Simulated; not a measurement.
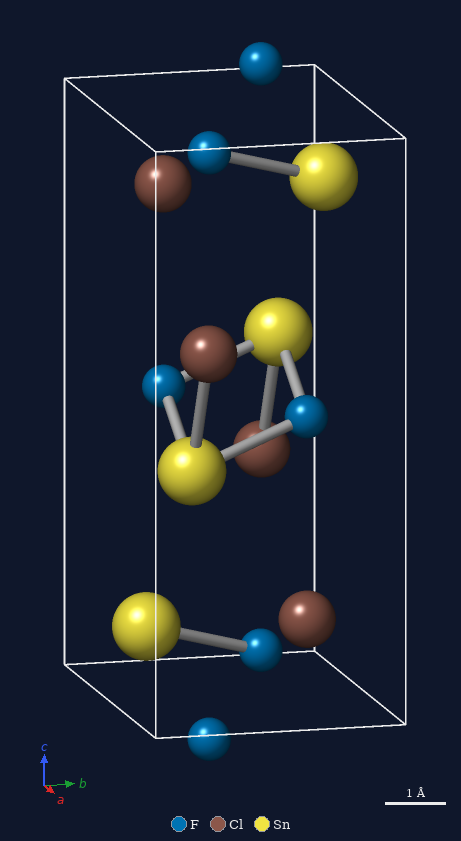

Crystal structure, ball-and-stick style, seen slightly off an axis. Atoms at the boundary of the conventional unit cell (the box) are drawn once for each face, edge or corner they touch. Cell: a = 6.13 Å, b = 4.37 Å, c = 10.14 Å, α = 90.00°, β = 90.00°, γ = 90.00°.

Where the cell comes from: a structure as deposited in the Crystallography Open Database, scaled to 100.1 % of the listed volume. No relaxation was applied. The program was used for an electronic-structure calculation on it.

**In words:**

The solid is SnClF. It is primitive orthorhombic, space group Pnma (No. 62). Cell content 4 Sn, 4 Cl, 4 F; Z = 4. F is linked to three Sn in a distorted trigonal planar arrangement at about 2.2 to 2.4 Å. The Cl atoms are each bonded to one Sn at about 2.5 Å. Around each Sn lie three F and one Cl (about 2.2 to 2.4 Å to F, 2.5 Å to Cl). The bonds build SnClF chains along [010].

Level of theory and settings: DFT, PAW plane waves, r2SCAN, plane-wave cutoff 500 eV, a 4×6×3 grid in reciprocal space, Fermi-Dirac smearing of 0.07 eV, no spin polarisation.

**Is the electronic structure metallic or gapped?**

An insulator at this level, with a gap of 3.70 eV on the k-mesh.

**What charge does Bader's analysis assign to each element?**

Sn +1.49 e; Cl -0.69 e; F -0.80 e.

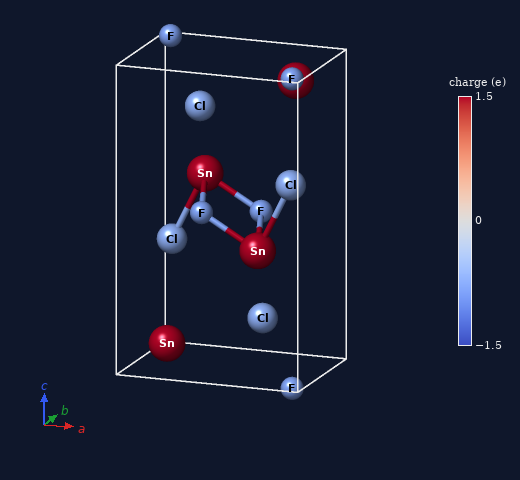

The atoms coloured by those charges. The run's cell of 12 atoms is drawn.

**Is the structure in equilibrium?**

No. The largest force is 0.28 eV/Å, on F. The pressure is 0.6 GPa, so the cell would expand.

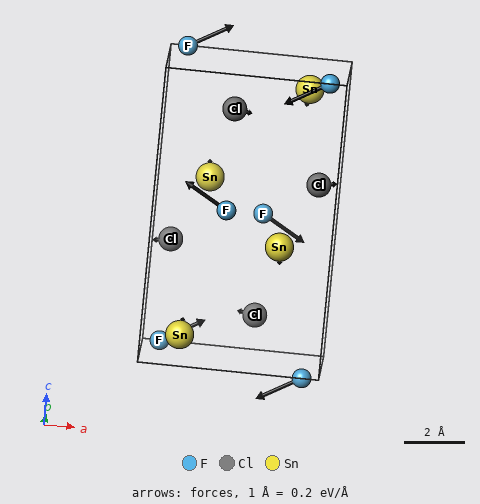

The forces as arrows. The run's cell of 12 atoms is drawn.

Timing: the run behind this (12 atoms in its input) needed 2 min (wall time) on one thread (processor not recorded). Command: `dft run input.yaml --threads 1 --pin off --max-ram 2560MiB --backend cpu --events-out ev --progress --plain --runs-dir out`. The program was a development build.
